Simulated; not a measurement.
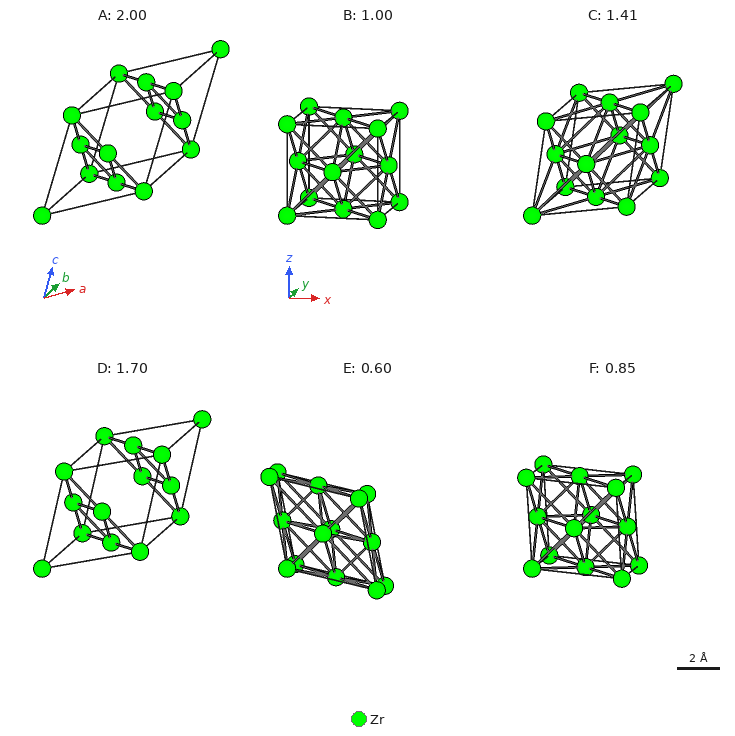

A scan of solid Zr (Fm-3m): the ratio of the cell's length along [111] to its lengths across, counted as 1 for the reference, is changed at fixed volume (a trigonal path), with the atoms kept at their fractional coordinates. x, y and z are the Cartesian axes of the input. The picture is a ball-and-stick view of the conventional cell (4 times the calculation's cell), seen slightly off an axis. Lengths and directions refer to the drawn axes.

Method: DFT PBE, scalar-relativistic, plane waves, PAW. (plane-wave cutoff 420 eV; k-point mesh 20 × 20 × 20; occupations gaussian; smearing width 0.15 eV; no spin polarisation). Energies (free energies at the smearing named) are counted from the cell as listed in its source, which wasn't relaxed.

> Order these geometries by energy, lowest first.

Lowest first: B (the relative ratio 1.00, 0 meV/atom), F (the relative ratio 0.85, 122 meV/atom), C (the relative ratio 1.41, 354 meV/atom), E (the relative ratio 0.60, 702 meV/atom), D (the relative ratio 1.70, 1081 meV/atom), A (the relative ratio 2.00, 2073 meV/atom). Over the whole scan: of the computed points the lowest is at the relative ratio 1.00, 0 meV/atom. The unrelaxed reference is under a pressure of 1.1 GPa. The distortion takes the space group from Fm-3m to R-3m, except for Pm-3m at 0.50. At the relative ratio 2.00 the cell of the drawing goes a 4.510 → 5.062 Å, b 4.510 → 5.062 Å, c 4.510 → 5.062 Å, α 90.0° → 60.0°, β 90.0° → 60.0°, γ 90.0° → 60.0°.

Timing: 11 of the runs behind this (PBE single point) took 2.2 to 7.1 s of wall time each (median 6.8 s), on one thread (processor not recorded). The program was a development build.
